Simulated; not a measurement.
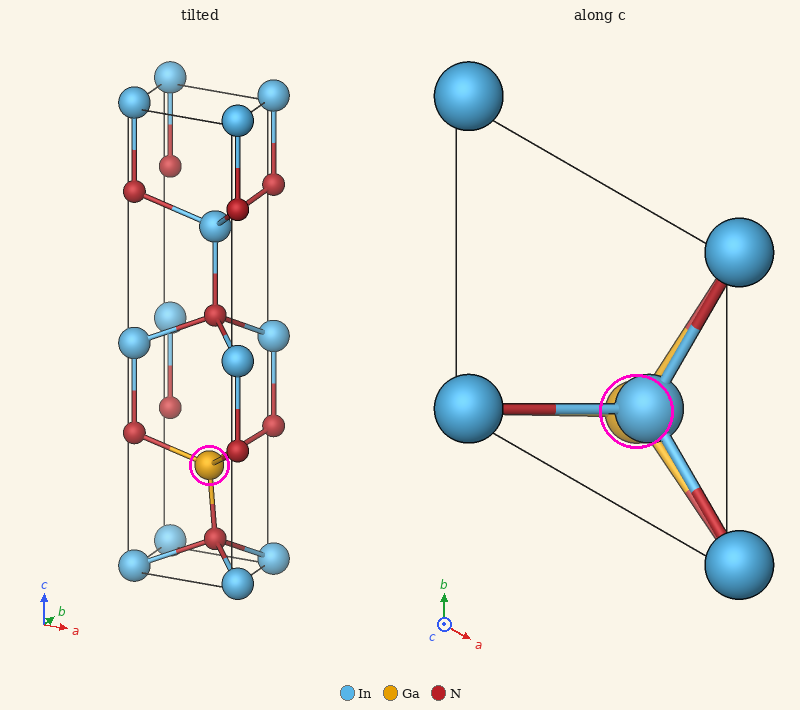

Crystal structure, ball-and-stick style, seen slightly off an axis and along the c axis. Thin lines show the unit cell, with boundary atoms drawn in all their periodic places.

What is the formula unit?

In3GaN4. The cell holds 3 In, 1 Ga, 4 N, counting shared atoms by their share.

What is the environment of the ringed atom?

It is the only gallium atom in the cell, bonded to four N in a distorted tetrahedral arrangement.

What is In bonded to?

Each In has four N in a tetrahedral arrangement.

Describe the connectivity.

The bonds build a three-dimensional framework.

The structure comes from a structure listed in the Materials Project. The cell was then strained or its atoms displaced on purpose. It was set up as input for a calculation with the program.

Time and hardware: the r2SCAN single point behind this (8 atoms in its input) was stopped at its time limit after 3.6 min of wall time on 2 threads of AMD EPYC (Zen 3), with a peak memory of 1.6 GiB. The host was shared with other jobs. The program was a development build.
